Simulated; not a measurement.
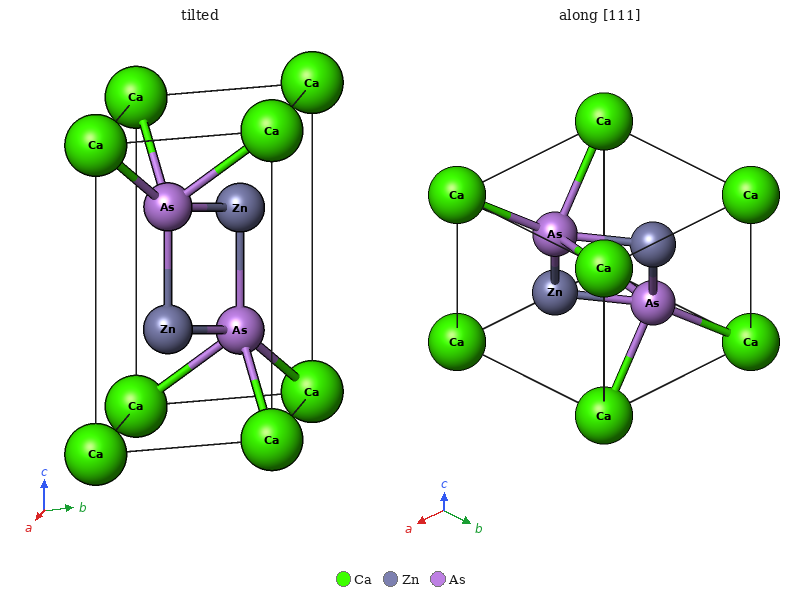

View slightly off an axis and along [111], drawn as a ball-and-stick model. The box is the conventional unit cell; atoms on or close to its faces, edges and corners are drawn wherever they repeat.

The formula is CaZn2As2. Space group: P-3m1 (No. 164). Lattice: primitive hexagonal. Among the common structure types it is CaAl₂Si₂ type. The cell has 5 atoms, namely 1 Ca, 2 Zn, 2 As. Ca bonds to six As in a distorted octahedral arrangement. The coordination shell of Zn holds four As in a distorted tetrahedral arrangement. Each As atom has four Zn and three Ca around it. With all bonds counted the structure is a three-dimensional framework. Leaving out the bonds to Ca, what remains is ZnAs layers parallel to (001).

It goes back to a structure as deposited in the Crystallography Open Database. The cell was then strained or its atoms displaced on purpose. The program was used for an electronic-structure calculation on it.

At this level of theory the cell isn't at rest (compressed, at 10 GPa and force components up to 0.8 eV/Å), so its distances can differ from those at equilibrium, the more so the softer the solid.

The PBEsol single point behind this (5 atoms in its input) took 27 s (wall time) on one thread (processor not recorded). The program was a development build.
